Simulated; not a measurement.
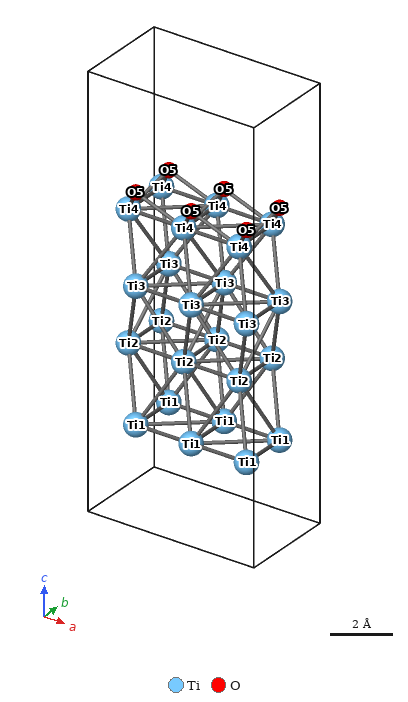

**Figure 1.** The starting structure (ball-and-stick view of the 3 × 2 repeat of the cell, with the vacuum cut short, seen slightly off an axis; atoms are numbered from 1 in the order of the input). An atom can appear more than once, as a periodic image.

## Geometry relaxation of Ti$_{4}$O (part 1 of 2)

- system: Ti$_{4}$O (slab, 5 atoms in the cell)
- method: DFT PBEsol, scalar-relativistic, plane waves, PAW, PAW set soft_1, no spin polarisation

The structure derives from an entry of the Crystallography Open Database. The input holds or restrains some coordinates. Figures and captions count atoms from 1; the log counts them from 0 in places.

**Log**
```
Warning: [file] the record states the generating functional pbe (its physics header spells it `PBE`), which answers neither for hamiltonian.xc's functional nor for the pbesol family's — results may be inconsistent (PPs are generated against a specific XC)
Warning: [file] the record states the generating functional pbe (its physics header spells it `PBE`), which answers neither for hamiltonian.xc's functional nor for the pbesol family's — results may be inconsistent (PPs are generated against a specific XC)
Engine: dft, aarch64-unknown-linux-gnu
Pseudopotentials: kind: paw
Pseudopotential: Ti, paw, valence charge 12, recommended cutoff 420 eV (normal), [file]
Pseudopotential: O, paw, valence charge 6, recommended cutoff 420 eV (normal), [file]
Functional definition: PBEsol
  exchange = pbesol_x
  correlation = pbesol_c
Crystal: 5 atoms, lattice volume = 162.498 Å³
Basis set: ecut = 420 eV, 3171 PW (Γ), exchange–correlation on 40×40×300 points (8 copies of the dense FFT grid, shifted against one another)
Bands: 33, of which v1, the nominal top of the filled ones, is band 27 counted from 1 (26 counted from 0)
Symmetry: 6 space group operations
Space group: P3m1 (ITA 156), of the structure as read, at distance tolerance 5.5e-5 Å
k-points: 12 of 81 (time reversal used)
Non-local potential: Ti, projectors of the file, l = 0: 3, l = 1: 2, l = 2: 3, l = 3: 1
Non-local potential: O, projectors of the file, l = 0: 2, l = 1: 2, l = 2: 1
PAW form: soft (Blöchl's): semilocal exchange-correlation on the pseudo side does not see the compensation charge
PAW frozen core: Ti, regenerated for the run's functional, and the local potential with it (the file was generated under x = pbe(κ = 0.804, μ = 0.2195149727645171), c = pbe(β = 0.06672455060314922))
PAW frozen core: O, regenerated for the run's functional, and the local potential with it (the file was generated under x = pbe(κ = 0.804, μ = 0.2195149727645171), c = pbe(β = 0.06672455060314922))
PAW one-centre angular grid: Ti, 590 points (default); XC on 64 Gauss nodes
PAW one-centre angular grid: O, 110 points (default); XC on 64 Gauss nodes
Initial density: superposition of atomic densities (neutral atoms: chi_scale 0, normalization atom)
Initial wavefunctions: pseudopotential atomic-orbital guess
Functional: x = pbesol(κ = 0.804, μ = 0.12345679012345678), c = pbesol(β = 0.046)
SCF iter   1: F=—  HF=-10460.894809 eV  |F-HF|=—  |Δ(HF+E_count)|=         —  Δρ=8.12e-2  dr2=7.59e1  ethr=3.10e-3  p=-0.000 e·Å  D=-3.94e-7 V/Å  ΔV_dip=0.00 eV  dr2_dipole=3.18e1  V_vac-E_F(+/−)=8.55/8.55 eV  ⟨swp⟩=9.0  Hψ=1968  notcnv=0
efield: sawtooth ramp at fractional position 0.8348 (placed from the atoms, in the widest stretch of the axis that holds none; the zero of the levels goes with the place), width 0.0400; the density the first Hamiltonian is built on has a dipole p = -0.000 e·Å; the dipole correction subtracts the counter field D = -3.94e-7 V/Å, which shifts the + side's vacuum level by +0.00 eV against the − side's; the planar-averaged density in the ramp window peaks in size at 9.9e-7 e/Å³
preconditioner: auto → LDOS  [metal: Δε(μ)=0.052 eV  Ē_g=4.148 eV  σ=0.100 eV  W_gap=0.28  n_scr=16 (ndim 8)  ℏωp=13.0 eV  f_vac=0.488  D(μ)=3.60/eV (n_scr^D=14)  β→1.0]
SCF iter   2: F=—  HF=-10480.810112 eV  |F-HF|=—  |Δ(HF+E_count)|=    1.99e1  Δρ=2.04e-1  dr2=1.40e3  ethr=3.10e-3  p=-0.470 e·Å  D=-5.23e-1 V/Å  ΔV_dip=11.67 eV  dr2_dipole=1.03e3  V_vac-E_F(+/−)=7.28/-4.39 eV  ⟨swp⟩=15.5  Hψ=4114  notcnv=0  defer=11  recentre
SCF iter   3: F=—  HF=-10458.342854 eV  |F-HF|=—  |Δ(HF+E_count)|=    2.25e1  Δρ=5.22e-2  dr2=5.27e1  ethr=3.10e-3  p=-0.029 e·Å  D=-3.19e-2 V/Å  ΔV_dip=0.71 eV  dr2_dipole=2.46e1  V_vac-E_F(+/−)=8.04/7.39 eV  ⟨swp⟩=9.7  Hψ=2077  notcnv=0  defer=9
SCF iter   4: F=—  HF=-10457.469146 eV  |F-HF|=—  |Δ(HF+E_count)|=   8.74e-1  Δρ=1.24e-2  dr2=2.30e0  ethr=3.10e-3  p=0.315 e·Å  D=3.51e-1 V/Å  ΔV_dip=-7.83 eV  dr2_dipole=8.48e-1  V_vac-E_F(+/−)=7.21/14.94 eV  ⟨swp⟩=6.0  Hψ=1092  notcnv=0  defer=7
SCF iter   5: F=—  HF=-10457.053556 eV  |F-HF|=—  |Δ(HF+E_count)|=   4.16e-1  Δρ=1.14e-2  dr2=2.90e0  ethr=3.10e-3  p=0.184 e·Å  D=2.04e-1 V/Å  ΔV_dip=-4.56 eV  dr2_dipole=4.74e-1  V_vac-E_F(+/−)=6.91/11.41 eV  ⟨swp⟩=2.6  Hψ=628  notcnv=0  defer=7
SCF iter   6: F=—  HF=-10456.779345 eV  |F-HF|=—  |Δ(HF+E_count)|=   2.74e-1  Δρ=6.64e-3  dr2=8.68e-2  ethr=3.10e-3  p=-0.096 e·Å  D=-1.07e-1 V/Å  ΔV_dip=2.40 eV  dr2_dipole=1.38e-3  V_vac-E_F(+/−)=6.66/4.29 eV  ⟨swp⟩=2.7  Hψ=551  notcnv=0  defer=8
SCF iter   7: F=—  HF=-10456.954389 eV  |F-HF|=—  |Δ(HF+E_count)|=   1.75e-1  Δρ=6.80e-3  dr2=8.46e-1  ethr=1.61e-4  p=-0.267 e·Å  D=-2.98e-1 V/Å  ΔV_dip=6.64 eV  dr2_dipole=6.04e-3  V_vac-E_F(+/−)=6.21/-0.37 eV  ⟨swp⟩=4.9  Hψ=846  notcnv=0  defer=7
SCF iter   8: F=—  HF=-10456.807484 eV  |F-HF|=—  |Δ(HF+E_count)|=   1.47e-1  Δρ=2.58e-3  dr2=1.09e-1  ethr=1.61e-4  p=-0.150 e·Å  D=-1.67e-1 V/Å  ΔV_dip=3.72 eV  dr2_dipole=1.89e-5  V_vac-E_F(+/−)=6.18/2.50 eV  ⟨swp⟩=2.8  Hψ=598  notcnv=0  defer=6
SCF iter   9: F=—  HF=-10456.783072 eV  |F-HF|=—  |Δ(HF+E_count)|=   2.44e-2  Δρ=9.43e-4  dr2=2.62e-2  ethr=1.61e-4  p=-0.077 e·Å  D=-8.53e-2 V/Å  ΔV_dip=1.90 eV  dr2_dipole=1.09e-2  V_vac-E_F(+/−)=6.23/4.34 eV  ⟨swp⟩=2.0  Hψ=465  notcnv=0  defer=6
SCF iter  10: F=—  HF=-10456.782868 eV  |F-HF|=—  |Δ(HF+E_count)|=   2.05e-4  Δρ=6.41e-4  dr2=8.52e-3  ethr=4.85e-5  p=-0.065 e·Å  D=-7.21e-2 V/Å  ΔV_dip=1.61 eV  dr2_dipole=3.98e-3  V_vac-E_F(+/−)=6.23/4.62 eV  ⟨swp⟩=1.9  Hψ=446  notcnv=0  defer=6
SCF iter  11: F=—  HF=-10456.782736 eV  |F-HF|=—  |Δ(HF+E_count)|=   1.32e-4  Δρ=3.43e-4  dr2=2.41e-3  ethr=1.58e-5  p=-0.064 e·Å  D=-7.12e-2 V/Å  ΔV_dip=1.59 eV  dr2_dipole=8.32e-4  V_vac-E_F(+/−)=6.23/4.64 eV  ⟨swp⟩=2.0  Hψ=492  notcnv=0  defer=6
SCF iter  12: F=—  HF=-10456.782721 eV  |F-HF|=—  |Δ(HF+E_count)|=   1.49e-5  Δρ=9.07e-5  dr2=1.13e-4  ethr=4.46e-6  p=-0.066 e·Å  D=-7.32e-2 V/Å  ΔV_dip=1.63 eV  dr2_dipole=3.13e-5  V_vac-E_F(+/−)=6.22/4.59 eV  ⟨swp⟩=1.8  Hψ=460  notcnv=0  defer=6
SCF iter  13: F=-10456.782717 eV  HF=-10456.782720 eV  |F-HF|=3.30e-6  |Δ(HF+E_count)|=   5.87e-7  Δρ=2.73e-5  dr2=4.64e-6  ethr=2.89e-8  p=-0.066 e·Å  D=-7.40e-2 V/Å  ΔV_dip=1.65 eV  dr2_dipole=8.71e-7  V_vac-E_F(+/−)=6.22/4.57 eV  ⟨swp⟩=13.0  Hψ=2735  notcnv=0
SCF 1 converged in 13 iterations: F = -10456.782717 eV  dr2 = 4.64e-6
  greatest PAW one-centre occupation: 0.999 electrons in one spin orbital (limit 2), on the Ti atom at site 0 (counted from 0), in its partial waves of l = 0
relax step   1: F+E_penalty+E_count = -10456.78271698 eV  Δ(F+E_penalty+E_count) = +0.000e0 eV  max|allowed force component| = 1.622e0 eV/Å  Δτ_max = 0.0000 Å  (13 SCF iters, dr2 threshold 1.56e-5 eV, accepted)
Initial density: handed on by an earlier stage of this run
Initial wavefunctions: those handed on with the density
iter 1 solved again at ethr=5.98e-4 eV; its pass at ethr=3.10e-3 eV (dr2=3.23e-1 eV) is discarded
SCF iter   1: F=—  HF=-10456.874630 eV  |F-HF|=—  |Δ(HF+E_count)|=         —  Δρ=4.00e-3  dr2=3.00e-1  ethr=5.98e-4  p=-0.066 e·Å  D=-7.40e-2 V/Å  ΔV_dip=1.65 eV  dr2_dipole=1.83e-1  V_vac-E_F(+/−)=6.21/4.56 eV  ⟨swp⟩=1.0  Hψ=1269  notcnv=0  defer=4
efield: sawtooth ramp at fractional position 0.8348 (handed on by an earlier solve), width 0.0400; the density the first Hamiltonian is built on has a dipole p = -0.066 e·Å; the dipole correction subtracts the counter field D = -7.40e-2 V/Å, which shifts the + side's vacuum level by +1.65 eV against the − side's; the planar-averaged density in the ramp window peaks in size at 2.5e-6 e/Å³
preconditioner: auto → LDOS  [metal: Δε(μ)=0.026 eV  Ē_g=4.810 eV  σ=0.100 eV  W_gap=0.15  n_scr=16 (ndim 8)  ℏωp=13.7 eV  f_vac=0.508  D(μ)=8.08/eV (n_scr^D=86)  β→1.0]
SCF iter   2: F=—  HF=-10456.861416 eV  |F-HF|=—  |Δ(HF+E_count)|=   1.32e-2  Δρ=2.55e-3  dr2=2.87e-2  ethr=5.55e-4  p=-0.044 e·Å  D=-4.88e-2 V/Å  ΔV_dip=1.09 eV  dr2_dipole=9.46e-3  V_vac-E_F(+/−)=5.65/4.57 eV  ⟨swp⟩=2.0  Hψ=554  notcnv=0  defer=4
SCF iter   3: F=—  HF=-10456.859776 eV  |F-HF|=—  |Δ(HF+E_count)|=   1.64e-3  Δρ=5.53e-4  dr2=8.07e-4  ethr=5.32e-5  p=-0.048 e·Å  D=-5.33e-2 V/Å  ΔV_dip=1.19 eV  dr2_dipole=6.41e-5  V_vac-E_F(+/−)=5.76/4.57 eV  ⟨swp⟩=2.0  Hψ=560  notcnv=0  defer=4
SCF iter   4: F=—  HF=-10456.859607 eV  |F-HF|=—  |Δ(HF+E_count)|=   1.69e-4  Δρ=1.83e-4  dr2=1.10e-4  ethr=1.49e-6  p=-0.046 e·Å  D=-5.15e-2 V/Å  ΔV_dip=1.15 eV  dr2_dipole=2.29e-5  V_vac-E_F(+/−)=5.72/4.57 eV  ⟨swp⟩=3.2  Hψ=666  notcnv=0  defer=4
SCF iter   5: F=-10456.859617 eV  HF=-10456.859618 eV  |F-HF|=1.34e-6  |Δ(HF+E_count)|=   1.08e-5  Δρ=5.27e-5  dr2=5.96e-6  ethr=1.85e-7  p=-0.046 e·Å  D=-5.14e-2 V/Å  ΔV_dip=1.15 eV  dr2_dipole=7.21e-8  V_vac-E_F(+/−)=5.72/4.57 eV  ⟨swp⟩=7.4  Hψ=1902  notcnv=0
SCF 2 converged in 5 iterations: F = -10456.859617 eV  dr2 = 5.96e-6
relax step   2: F+E_penalty+E_count = -10456.85961677 eV  Δ(F+E_penalty+E_count) = -7.690e-2 eV  max|allowed force component| = 6.869e-1 eV/Å  Δτ_max = 0.0663 Å  (5 SCF iters, dr2 threshold 1.00e-4 eV, accepted)
SCF iter   1: F=—  HF=-10456.882860 eV  |F-HF|=—  |Δ(HF+E_count)|=         —  Δρ=2.69e-3  dr2=1.33e-1  ethr=2.58e-3  p=-0.046 e·Å  D=-5.14e-2 V/Å  ΔV_dip=1.15 eV  dr2_dipole=8.01e-2  V_vac-E_F(+/−)=5.71/4.56 eV  ⟨swp⟩=2.2  Hψ=678  notcnv=0  defer=1
efield: sawtooth ramp at fractional position 0.8348 (handed on by an earlier solve), width 0.0400; the density the first Hamiltonian is built on has a dipole p = -0.046 e·Å; the dipole correction subtracts the counter field D = -5.14e-2 V/Å, which shifts the + side's vacuum level by +1.15 eV against the − side's; the planar-averaged density in the ramp window peaks in size at 2.1e-6 e/Å³
preconditioner: auto → LDOS  [metal: Δε(μ)=0.026 eV  Ē_g=4.925 eV  σ=0.100 eV  W_gap=0.14  n_scr=16 (ndim 8)  ℏωp=13.7 eV  f_vac=0.509  D(μ)=7.75/eV (n_scr^D=86)  β→1.0]
SCF iter   2: F=—  HF=-10456.876734 eV  |F-HF|=—  |Δ(HF+E_count)|=   6.13e-3  Δρ=1.69e-3  dr2=2.10e-2  ethr=2.45e-4  p=-0.030 e·Å  D=-3.29e-2 V/Å  ΔV_dip=0.74 eV  dr2_dipole=8.81e-3  V_vac-E_F(+/−)=5.30/4.57 eV  ⟨swp⟩=2.0  Hψ=591  notcnv=0  defer=5
SCF iter   3: F=—  HF=-10456.875780 eV  |F-HF|=—  |Δ(HF+E_count)|=   9.53e-4  Δρ=2.96e-4  dr2=2.32e-4  ethr=3.89e-5  p=-0.033 e·Å  D=-3.67e-2 V/Å  ΔV_dip=0.82 eV  dr2_dipole=1.37e-6  V_vac-E_F(+/−)=5.39/4.57 eV  ⟨swp⟩=2.0  Hψ=473  notcnv=0  defer=5
SCF iter   4: F=—  HF=-10456.875729 eV  |F-HF|=—  |Δ(HF+E_count)|=   5.13e-5  Δρ=1.20e-4  dr2=6.85e-5  ethr=4.29e-7  p=-0.032 e·Å  D=-3.58e-2 V/Å  ΔV_dip=0.80 eV  dr2_dipole=2.19e-5  V_vac-E_F(+/−)=5.37/4.57 eV  ⟨swp⟩=3.0  Hψ=722  notcnv=0  defer=5
SCF iter   5: F=-10456.875726 eV  HF=-10456.875734 eV  |F-HF|=8.60e-6  |Δ(HF+E_count)|=   5.07e-6  Δρ=5.37e-5  dr2=9.99e-6  ethr=5.46e-8  p=-0.032 e·Å  D=-3.57e-2 V/Å  ΔV_dip=0.80 eV  dr2_dipole=1.72e-6  V_vac-E_F(+/−)=5.36/4.57 eV  ⟨swp⟩=9.2  Hψ=1742  notcnv=0
SCF 3 converged in 5 iterations: F = -10456.875726 eV  dr2 = 9.99e-6
relax step   3: F+E_penalty+E_count = -10456.87572559 eV  Δ(F+E_penalty+E_count) = -1.611e-2 eV  max|allowed force component| = 2.011e-2 eV/Å  Δτ_max = 0.0453 Å  (5 SCF iters, dr2 threshold 2.95e-5 eV, accepted)
iter 1 solved again at ethr=1.82e-8 eV; its pass at ethr=3.10e-3 eV (dr2=9.84e-6 eV) is discarded
SCF iter   1: F=—  HF=-10456.875754 eV  |F-HF|=—  |Δ(HF+E_count)|=         —  Δρ=5.35e-5  dr2=9.84e-6  ethr=1.82e-8  p=-0.032 e·Å  D=-3.57e-2 V/Å  ΔV_dip=0.80 eV  dr2_dipole=1.67e-6  V_vac-E_F(+/−)=5.36/4.57 eV  ⟨swp⟩=1.0  Hψ=1080  notcnv=0
efield: sawtooth ramp at fractional position 0.8348 (handed on by an earlier solve), width 0.0400; the density the first Hamiltonian is built on has a dipole p = -0.032 e·Å; the dipole correction subtracts the counter field D = -3.57e-2 V/Å, which shifts the + side's vacuum level by +0.80 eV against the − side's; the planar-averaged density in the ramp window peaks in size at 2.1e-6 e/Å³
preconditioner: auto → LDOS  [metal: Δε(μ)=0.026 eV  Ē_g=4.939 eV  σ=0.100 eV  W_gap=0.14  n_scr=16 (ndim 8)  ℏωp=13.7 eV  f_vac=0.509  D(μ)=7.70/eV (n_scr^D=86)  β→1.0]
SCF iter   2: F=—  HF=-10456.875736 eV  |F-HF|=—  |Δ(HF+E_count)|=   1.84e-5  Δρ=3.12e-5  dr2=2.20e-6  ethr=1.82e-8  p=-0.032 e·Å  D=-3.57e-2 V/Å  ΔV_dip=0.80 eV  dr2_dipole=5.93e-8  V_vac-E_F(+/−)=5.36/4.57 eV  ⟨swp⟩=2.0  Hψ=529  notcnv=0
SCF iter   3: F=—  HF=-10456.875736 eV  |F-HF|=—  |Δ(HF+E_count)|=   2.29e-7  Δρ=7.92e-6  dr2=1.46e-7  ethr=4.07e-9  p=-0.032 e·Å  D=-3.56e-2 V/Å  ΔV_dip=0.80 eV  dr2_dipole=4.10e-13  V_vac-E_F(+/−)=5.36/4.57 eV  ⟨swp⟩=2.0  Hψ=587  notcnv=0
SCF iter   4: F=-10456.875736 eV  HF=-10456.875736 eV  |F-HF|=1.42e-8  |Δ(HF+E_count)|=   4.80e-8  Δρ=1.94e-6  dr2=1.78e-8  ethr=1.85e-10  p=-0.032 e·Å  D=-3.56e-2 V/Å  ΔV_dip=0.79 eV  dr2_dipole=1.25e-9  V_vac-E_F(+/−)=5.36/4.57 eV  ⟨swp⟩=5.4  Hψ=1492  notcnv=0
SCF 4 converged in 4 iterations: F = -10456.875736 eV  dr2 = 1.78e-8
relax step   4: F+E_penalty+E_count = -10456.87573558 eV  Δ(F+E_penalty+E_count) = -9.983e-6 eV  max|allowed force component| = 2.183e-2 eV/Å  Δτ_max = 0.0000 Å  (4 SCF iters, accepted)
```

The PBEsol relaxation behind this (5 atoms in its input) took 31 s of wall time on one thread of Arm Neoverse V2, with a peak memory of 0.37 GiB. Launch command: `dft run input.yaml --threads 1 --pin off --max-ram 3072MiB --backend cpu --events-out ev --progress --plain --runs-dir out`. The host was shared, so the time is rough. The program was a development build.
